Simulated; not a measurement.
# SrO (Fm-3m): equation of state

How stiff is SrO in PBE, and what volume does it want? The cell is scaled to several volumes.

Program: an electronic-structure code. These are calculated values, not measurements. Logs are shortened: lines on timing, memory, paths and dates and some standing lists are left out, and cuts for length are marked.

## Step 1: The crystal as given

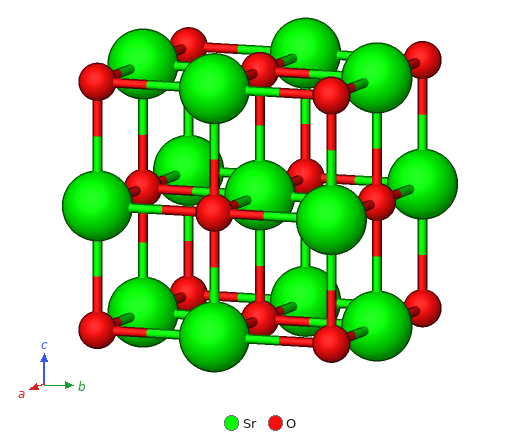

The structure, seen slightly off an axis (strontium green, oxygen red).

## Step 2: Single point, PBE, 15.89 Å³/atom (volume scaled by 0.94)

The input, input.yaml:

```yaml
crystal:
  lattice:
    - [0.0, 2.5139118308, 2.5139118308]
    - [2.5139118308, 0.0, 2.5139118308]
    - [2.5139118308, 2.5139118308, 0.0]
  atoms:
    - { symbol: Sr, position: [0.5, 0.5, 0.5] }
    - { symbol: O, position: [0.0, 0.0, 0.0] }
hamiltonian:
  xc: pbe
  pseudopotentials: { kind: paw }
kpoints:
  mp_grid: { grid: [9, 9, 9] }
scf:
  occupations: { method: fermi_dirac, width: 0.05 }
output:
  forces: true
  stress: true
  eigenvalues: true
```

Potentials or basis: built-in PAW.

The run is started by

```bash
$ dft run input.yaml --threads 1 --pin off --max-ram 2560MiB --backend cpu --events-out ev --progress --plain --runs-dir out
```

Standard output:

```text
Warning: RAYON_NUM_THREADS=1 ignored (pool sized by the plan → 1); use --threads N
Engine: dft, aarch64-unknown-linux-gnu
Pseudopotentials: kind: paw
Pseudopotential: Sr, paw, valence charge 10, recommended cutoff 420 eV (normal), Sr.paw
Pseudopotential: O, paw, valence charge 6, recommended cutoff 420 eV (normal), O.paw
Functional definition: PBE
  parameter kappa = 0.804
  parameter beta = 0.06672455060314922
  exchange = pbe_x(kappa = kappa, mu = beta*pi^2/3)
  correlation = pbe_c(beta = beta)
Crystal: 2 atoms, lattice volume = 31.775 Å³
Basis set: ecut = 420 eV, 609 PW (Γ), exchange–correlation on 48×48×48 points (8 copies of the dense FFT grid, shifted against one another)
Bands: 12, of which v1, the nominal top of the filled ones, is band 8 counted from 1 (7 counted from 0)
Symmetry: 48 space group operations
Space group: Fm-3m (ITA 225), of the structure as read, at distance tolerance 3.2e-5 Å
k-points: 35 of 729
Non-local potential: Sr, projectors of the file, l = 0: 3, l = 1: 2, l = 2: 2
Non-local potential: O, projectors of the file, l = 0: 2, l = 1: 2, l = 2: 1
PAW form: soft (Blöchl's): semilocal exchange-correlation on the pseudo side does not see the compensation charge
PAW one-centre angular grid: Sr, 110 points (default); XC on 64 Gauss nodes
PAW one-centre angular grid: O, 110 points (default); XC on 64 Gauss nodes
Initial density: superposition of atomic densities (neutral atoms: chi_scale 0, normalization atom), corrected by the library's trained network
Initial wavefunctions: pseudopotential atomic-orbital guess
Functional: x = pbe(κ = 0.804, μ = 0.2195149727645171), c = pbe(β = 0.06672455060314922)
SCF iter   1: F=—  HF=-4114.531678 eV  |F-HF|=—  |Δ(HF+E_count)|=         —  Δρ=4.42e-4  dr2=1.55e-5  ethr=1.77e-3  ⟨swp⟩=8.3  Hψ=3354  notcnv=0
preconditioner: auto → none  [insulator: Δε(μ)=3.320 eV  Ē_g=16.476 eV  σ=0.050 eV  W_gap=1.00  n_scr=8 (ndim 8)  ℏωp=24.6 eV  f_vac=0.000  D(μ)=0.00/eV (n_scr^D=0)  ε∞_Penn≈3.2]
SCF iter   2: F=—  HF=-4114.532128 eV  |F-HF|=—  |Δ(HF+E_count)|=   4.50e-4  Δρ=5.05e-4  dr2=8.13e-5  ethr=9.66e-8  ⟨swp⟩=3.8  Hψ=1328  notcnv=0
SCF iter   3: F=—  HF=-4114.532149 eV  |F-HF|=—  |Δ(HF+E_count)|=   2.03e-5  Δρ=1.62e-4  dr2=5.18e-6  ethr=9.66e-8  ⟨swp⟩=2.6  Hψ=673  notcnv=0
SCF iter   4: F=—  HF=-4114.532166 eV  |F-HF|=—  |Δ(HF+E_count)|=   1.71e-5  Δρ=7.15e-5  dr2=1.07e-6  ethr=3.24e-8  ⟨swp⟩=2.7  Hψ=643  notcnv=0
SCF iter   5: F=—  HF=-4114.532166 eV  |F-HF|=—  |Δ(HF+E_count)|=   4.84e-7  Δρ=2.48e-5  dr2=1.59e-7  ethr=6.70e-9  ⟨swp⟩=2.3  Hψ=512  notcnv=0
SCF iter   6: F=-4114.532166 eV  HF=-4114.532166 eV  |F-HF|=1.80e-8  |Δ(HF+E_count)|=   1.26e-8  Δρ=8.32e-6  dr2=2.12e-8  ethr=6.25e-10  ⟨swp⟩=5.9  Hψ=1829  notcnv=0
SCF 1 converged in 6 iterations: F = -4114.532166 eV  dr2 = 2.12e-8
SCF converged after 6 iterations
Free energy (F): -4114.532166 eV
Harris-Foulkes:  -4114.532166 eV  (|F-HF|=1.80e-8)
Internal energy: -4114.532166 eV  (E = F + TS)
E sigma→0 (E₀):  -4114.532166 eV
Fermi energy:    10.399910 eV
--- Per-component energies (eV) ---
  E_band       = -44.013731
  E_kinetic    = 426.000591
  E_local      = -832.111702  (includes V_loc(G=0)·N_el)
  E_nonlocal   = 250.551339
  E_hartree    = 224.063987
  E_xc         = -250.299843
  E_vxc        = -260.423305  (∫ρ·V_xc dr)
  E_paw        = -2852.571345  (= ΣΔE_a)
  E_vpaw       = -76.158566  (= ΣTr[D̂ρ^β])
  E_aug_tail   = 0.002452  (compensation charges beyond the density's cutoff)
  E_ewald      = -1080.167645
  E_smearing   = -0.000000  (= −TS)
  E_closure    = 0.000000  (closes the sum)
  Σ components = -4114.532166   (vs F -4114.532166, Δ=0.00e0)
--- Forces (eV/Å), atoms counted from 1 ---
  atom   1  Sr    -0.00000000     0.00000000    -0.00000000
  atom   2  O     -0.00000000     0.00000000    -0.00000000
  max |Σ_I F_I| component: 4.08e-30 eV/Å
--- Stress (GPa, compression-positive) ---
       10.341458       0.000000      -0.000000
       -0.000000      10.341458      -0.000000
       -0.000000      -0.000000      10.341458
  P = ⅓ Tr σ = 10.3415 GPa (103.415 kbar)
--- Band table (eV; the first three rows and the last of 35) ---
  k-point 0: bands = ["-23.3734", "-6.4376", "-4.9313", "-4.9313", "-4.9313", "8.7037", "8.7037", "8.7037", "13.2203", "15.1137", "15.1137", "15.1137"]
  k-point 1: bands = ["-23.3520", "-6.7373", "-4.9425", "-4.9425", "-4.6827", "8.3268", "8.5286", "8.5286", "13.8005", "14.9725", "15.3721", "15.3721"]
  k-point 2: bands = ["-23.2974", "-7.2875", "-4.9707", "-4.9707", "-4.2628", "7.5700", "8.1283", "8.1283", "14.8758", "15.1438", "16.0948", "16.0948"]
  k-point 34: bands = ["-23.1346", "-7.2370", "-5.7025", "-5.6866", "-4.3723", "7.4918", "8.2485", "8.3781", "14.4510", "15.5575", "17.9496", "20.1315"]
```

Run time: 0.97 s. Hardware: 1 thread of Arm Neoverse V1, shared host; peak memory 0.26 GiB.

What came out:

```
Free energy            : -4114.5322 eV
Pressure               : 10.3 GPa
Band gap on the k mesh : 3.33 eV, indirect (least direct gap 3.36 eV)
```

Caveat: odd divisions of the mesh miss points on the zone boundary, where band edges often lie, so the gap on the mesh can be too wide; the pressure holds a Pulay correction of +0.4 GPa for the finite cutoff.

## Step 3: Single point, PBE, 16.23 Å³/atom (volume scaled by 0.96)

input.yaml, as its differences from that of step 2:

```diff
@@ -2,5 +2,5 @@
   lattice:
-    - [0.0, 2.5139118308, 2.5139118308]
-    - [2.5139118308, 0.0, 2.5139118308]
-    - [2.5139118308, 2.5139118308, 0.0]
+    - [0.0, 2.5316160185, 2.5316160185]
+    - [2.5316160185, 0.0, 2.5316160185]
+    - [2.5316160185, 2.5316160185, 0.0]
   atoms:
```

Potentials or basis: built-in PAW.

The run is started by

```bash
$ dft run input.yaml --threads 1 --pin off --max-ram 2560MiB --backend cpu --events-out ev --progress --plain --runs-dir out
```

Run time: 0.99 s. Hardware: 1 thread of Arm Neoverse V1, shared host; peak memory 0.26 GiB.

The run converged. Its results:

| Quantity | Value |
| --- | --- |
| Free energy | -4114.5702 eV |
| Pressure | 7.7 GPa |
| Band gap on the k mesh | 3.35 eV, indirect (least direct gap 3.40 eV) |

Caveat: odd divisions of the mesh miss points on the zone boundary, where band edges often lie, so the gap on the mesh can be too wide; the pressure holds a Pulay correction of +0.4 GPa for the finite cutoff.

## Step 4: Single point, PBE, 16.56 Å³/atom (volume scaled by 0.98)

input.yaml, as its differences from that of step 3:

```diff
@@ -2,5 +2,5 @@
   lattice:
-    - [0.0, 2.5316160185, 2.5316160185]
-    - [2.5316160185, 0.0, 2.5316160185]
-    - [2.5316160185, 2.5316160185, 0.0]
+    - [0.0, 2.5490759911, 2.5490759911]
+    - [2.5490759911, 0.0, 2.5490759911]
+    - [2.5490759911, 2.5490759911, 0.0]
   atoms:
@@ -19 +19,5 @@
   eigenvalues: true
+  write_density: true
+  write_potential: true
+  elf: true
+  volumetric_format: npy
```

The run is started by

```bash
$ dft run input.yaml --threads 1 --pin off --max-ram 2560MiB --backend cpu --events-out ev --progress --plain --runs-dir out
```

Wall time 1.3 s (1 thread of Arm Neoverse V1, shared host); peak memory 0.27 GiB.

It converged, with:

| Property | Result |
| --- | --- |
| Free energy | -4114.5979 eV |
| Pressure | 5.4 GPa |
| Band gap on the k mesh | 3.36 eV, indirect (least direct gap 3.43 eV) |

Caveat: odd divisions of the mesh miss points on the zone boundary, where band edges often lie, so the gap on the mesh can be too wide; the pressure holds a Pulay correction of +0.4 GPa for the finite cutoff.

## Step 5: Single point, PBE, 16.90 Å³/atom

The input, input.yaml:

```yaml
crystal:
  lattice:
    - [0.0, 2.5663, 2.5663]
    - [2.5663, 0.0, 2.5663]
    - [2.5663, 2.5663, 0.0]
  atoms:
    - { symbol: Sr, position: [0.5, 0.5, 0.5] }
    - { symbol: O, position: [0.0, 0.0, 0.0] }
hamiltonian:
  xc: pbe
  pseudopotentials: { kind: paw }
kpoints:
  mp_grid: { grid: [9, 9, 9] }
scf:
  occupations: { method: fermi_dirac, width: 0.05 }
output:
  forces: true
  stress: true
  eigenvalues: true
```

Potentials or basis: built-in PAW.

The run is started by

```bash
$ dft run input.yaml --threads 1 --pin off --max-ram 2560MiB --backend cpu --events-out ev --progress --plain --runs-dir out
```

Standard output:

```text
Warning: RAYON_NUM_THREADS=1 ignored (pool sized by the plan → 1); use --threads N
[... 9 set-up lines as earlier in the session ...]
Crystal: 2 atoms, lattice volume = 33.803 Å³
Basis set: ecut = 420 eV, 645 PW (Γ), exchange–correlation on 50×50×50 points (8 copies of the dense FFT grid, shifted against one another)
Bands: 12, of which v1, the nominal top of the filled ones, is band 8 counted from 1 (7 counted from 0)
[... 2 set-up lines as earlier in the session ...]
k-points: 35 of 729
[... 8 set-up lines as earlier in the session ...]
SCF iter   1: F=—  HF=-4114.615186 eV  |F-HF|=—  |Δ(HF+E_count)|=         —  Δρ=3.61e-4  dr2=5.89e-6  ethr=1.77e-3  ⟨swp⟩=8.2  Hψ=3319  notcnv=0
preconditioner: auto → none  [insulator: Δε(μ)=3.359 eV  Ē_g=16.215 eV  σ=0.050 eV  W_gap=1.00  n_scr=8 (ndim 8)  ℏωp=23.9 eV  f_vac=0.000  D(μ)=0.00/eV (n_scr^D=0)  ε∞_Penn≈3.2]
SCF iter   2: F=—  HF=-4114.616149 eV  |F-HF|=—  |Δ(HF+E_count)|=   9.63e-4  Δρ=4.18e-4  dr2=6.18e-5  ethr=3.68e-8  ⟨swp⟩=4.5  Hψ=1464  notcnv=0
SCF iter   3: F=—  HF=-4114.616169 eV  |F-HF|=—  |Δ(HF+E_count)|=   1.99e-5  Δρ=2.12e-4  dr2=1.39e-5  ethr=3.68e-8  ⟨swp⟩=2.9  Hψ=744  notcnv=0
SCF iter   4: F=—  HF=-4114.616197 eV  |F-HF|=—  |Δ(HF+E_count)|=   2.80e-5  Δρ=6.92e-5  dr2=1.77e-6  ethr=3.68e-8  ⟨swp⟩=2.1  Hψ=676  notcnv=0
SCF iter   5: F=—  HF=-4114.616197 eV  |F-HF|=—  |Δ(HF+E_count)|=   1.90e-7  Δρ=3.62e-5  dr2=4.99e-7  ethr=1.11e-8  ⟨swp⟩=1.0  Hψ=420  notcnv=0
SCF iter   6: F=—  HF=-4114.616197 eV  |F-HF|=—  |Δ(HF+E_count)|=   8.61e-8  Δρ=1.88e-5  dr2=1.38e-7  ethr=3.12e-9  ⟨swp⟩=1.0  Hψ=420  notcnv=0
SCF iter   7: F=-4114.616197 eV  HF=-4114.616197 eV  |F-HF|=8.01e-9  |Δ(HF+E_count)|=   2.88e-8  Δρ=4.94e-6  dr2=9.16e-9  ethr=6.25e-10  ⟨swp⟩=5.3  Hψ=1549  notcnv=0
SCF 1 converged in 7 iterations: F = -4114.616197 eV  dr2 = 9.16e-9
SCF converged after 7 iterations
Free energy (F): -4114.616197 eV
Harris-Foulkes:  -4114.616197 eV  (|F-HF|=8.01e-9)
Internal energy: -4114.616197 eV  (E = F + TS)
E sigma→0 (E₀):  -4114.616197 eV
Fermi energy:    9.703974 eV
--- Per-component energies (eV) ---
  E_band       = -56.765729
  E_kinetic    = 423.488252
  E_local      = -861.437582  (includes V_loc(G=0)·N_el)
  E_nonlocal   = 250.220241
  E_hartree    = 233.145037
  E_xc         = -249.540846
  E_vxc        = -259.392338  (∫ρ·V_xc dr)
  E_paw        = -2852.376495  (= ΣΔE_a)
  E_vpaw       = -75.935556  (= ΣTr[D̂ρ^β])
  E_aug_tail   = 0.002416  (compensation charges beyond the density's cutoff)
  E_ewald      = -1058.117221
  E_smearing   = -0.000000  (= −TS)
  E_closure    = -0.000000  (closes the sum)
  Σ components = -4114.616197   (vs F -4114.616197, Δ=0.00e0)
--- Forces (eV/Å), atoms counted from 1 ---
  atom   1  Sr    -0.00000000     0.00000000     0.00000000
  atom   2  O     -0.00000000     0.00000000     0.00000000
  max |Σ_I F_I| component: 3.16e-30 eV/Å
--- Stress (GPa, compression-positive) ---
        3.324352      -0.000000      -0.000000
        0.000000       3.324352       0.000000
       -0.000000      -0.000000       3.324352
  P = ⅓ Tr σ = 3.3244 GPa (33.244 kbar)
--- Band table (eV; the first three rows and the last of 35) ---
  k-point 0: bands = ["-24.2890", "-7.0712", "-5.9221", "-5.9221", "-5.9221", "7.9974", "7.9974", "7.9974", "12.0453", "14.2710", "14.2710", "14.2710"]
  k-point 1: bands = ["-24.2727", "-7.3669", "-5.9319", "-5.9319", "-5.6671", "7.6318", "7.8417", "7.8417", "12.6090", "14.1337", "14.5122", "14.5122"]
  k-point 2: bands = ["-24.2310", "-7.8768", "-5.9566", "-5.9566", "-5.2606", "6.9110", "7.4823", "7.4823", "13.8627", "14.0665", "15.1850", "15.1850"]
  k-point 34: bands = ["-24.1071", "-7.8122", "-6.5505", "-6.5421", "-5.3575", "6.8699", "7.4815", "7.6063", "13.6089", "14.6278", "16.7555", "18.9296"]
```

It took 1.1 s on 1 thread of Arm Neoverse V1, shared host; peak memory 0.27 GiB.

Results:

* Free energy: -4114.6162 eV
* Pressure: 3.3 GPa
* Band gap on the k mesh: 3.37 eV, indirect (least direct gap 3.45 eV)

Caveat: odd divisions of the mesh miss points on the zone boundary, where band edges often lie, so the gap on the mesh can be too wide; the pressure holds a Pulay correction of +0.4 GPa for the finite cutoff.

## Step 6: Single point, PBE, 17.24 Å³/atom (volume scaled by 1.02)

input.yaml, as its differences from that of step 5:

```diff
@@ -2,5 +2,5 @@
   lattice:
-    - [0.0, 2.5663, 2.5663]
-    - [2.5663, 0.0, 2.5663]
-    - [2.5663, 2.5663, 0.0]
+    - [0.0, 2.5832958595, 2.5832958595]
+    - [2.5832958595, 0.0, 2.5832958595]
+    - [2.5832958595, 2.5832958595, 0.0]
   atoms:
```

Potentials or basis: built-in PAW.

The run is started by

```bash
$ dft run input.yaml --threads 1 --pin off --max-ram 2560MiB --backend cpu --events-out ev --progress --plain --runs-dir out
```

Run time: 1 s. Hardware: 1 thread of Arm Neoverse V1, shared host; peak memory 0.27 GiB.

Results (log left out):

```yaml
Free_energy: -4114.6262 eV
Pressure: 1.4 GPa
Band_gap_on_the_k_mesh: 3.38 eV, indirect (least direct gap 3.47 eV)
```

Caveat: odd divisions of the mesh miss points on the zone boundary, where band edges often lie, so the gap on the mesh can be too wide; the pressure holds a Pulay correction of +0.4 GPa for the finite cutoff.

## Step 7: Single point, PBE, 17.58 Å³/atom (volume scaled by 1.04)

input.yaml, as its differences from that of step 6:

```diff
@@ -2,5 +2,5 @@
   lattice:
-    - [0.0, 2.5832958595, 2.5832958595]
-    - [2.5832958595, 0.0, 2.5832958595]
-    - [2.5832958595, 2.5832958595, 0.0]
+    - [0.0, 2.600070978, 2.600070978]
+    - [2.600070978, 0.0, 2.600070978]
+    - [2.600070978, 2.600070978, 0.0]
   atoms:
```

The run is started by

```bash
$ dft run input.yaml --threads 1 --pin off --max-ram 2560MiB --backend cpu --events-out ev --progress --plain --runs-dir out
```

Run time: 1.2 s. Hardware: 1 thread of Arm Neoverse V1, shared host; peak memory 0.27 GiB.

It converged, with:

```
Free energy            : -4114.6287 eV
Pressure               : -0.2 GPa
Band gap on the k mesh : 3.38 eV, indirect (least direct gap 3.49 eV)
```

Caveat: odd divisions of the mesh miss points on the zone boundary, where band edges often lie, so the gap on the mesh can be too wide; the pressure holds a Pulay correction of +0.3 GPa for the finite cutoff.

## Step 8: Single point, PBE, 17.92 Å³/atom (volume scaled by 1.06)

input.yaml, as its differences from that of step 7:

```diff
@@ -2,5 +2,5 @@
   lattice:
-    - [0.0, 2.600070978, 2.600070978]
-    - [2.600070978, 0.0, 2.600070978]
-    - [2.600070978, 2.600070978, 0.0]
+    - [0.0, 2.6166323862, 2.6166323862]
+    - [2.6166323862, 0.0, 2.6166323862]
+    - [2.6166323862, 2.6166323862, 0.0]
   atoms:
```

The run is started by

```bash
$ dft run input.yaml --threads 1 --pin off --max-ram 2560MiB --backend cpu --events-out ev --progress --plain --runs-dir out
```

Run time: 1.2 s. Hardware: 1 thread of Arm Neoverse V1, shared host; peak memory 0.27 GiB.

It converged, with:

* Free energy: -4114.6244 eV
* Pressure: -1.8 GPa
* Band gap on the k mesh: 3.39 eV, indirect (least direct gap 3.50 eV)

Caveat: odd divisions of the mesh miss points on the zone boundary, where band edges often lie, so the gap on the mesh can be too wide; the pressure holds a Pulay correction of +0.3 GPa for the finite cutoff.

## Step 9: Equation of state, PBE

Potentials or basis: built-in PAW.

This step only gathers the single runs of the series.

What came out:

- Equilibrium volume: 17.53 Å³/atom
- Bulk modulus: 85 GPa
- Pressure derivative of the bulk modulus: 4.4

Energy against volume, from the lowest point:
```tsv
volume (Å³/atom)	energy (meV/atom)
15.887	48.29
16.225	29.26
16.563	15.44
16.901	6.27
17.239	1.25
17.577	0.00
17.915	2.19
```

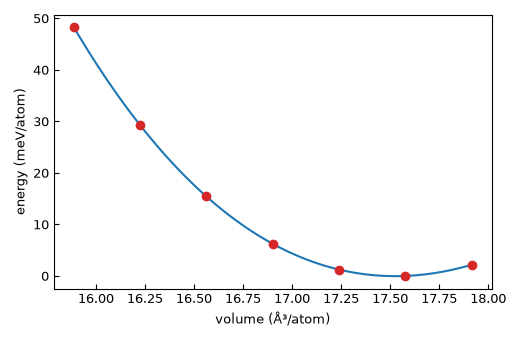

The points and the Birch-Murnaghan fit.

PBE usually gives volumes a little too large and moduli too small. Zero-point motion and thermal expansion aren't in these numbers.
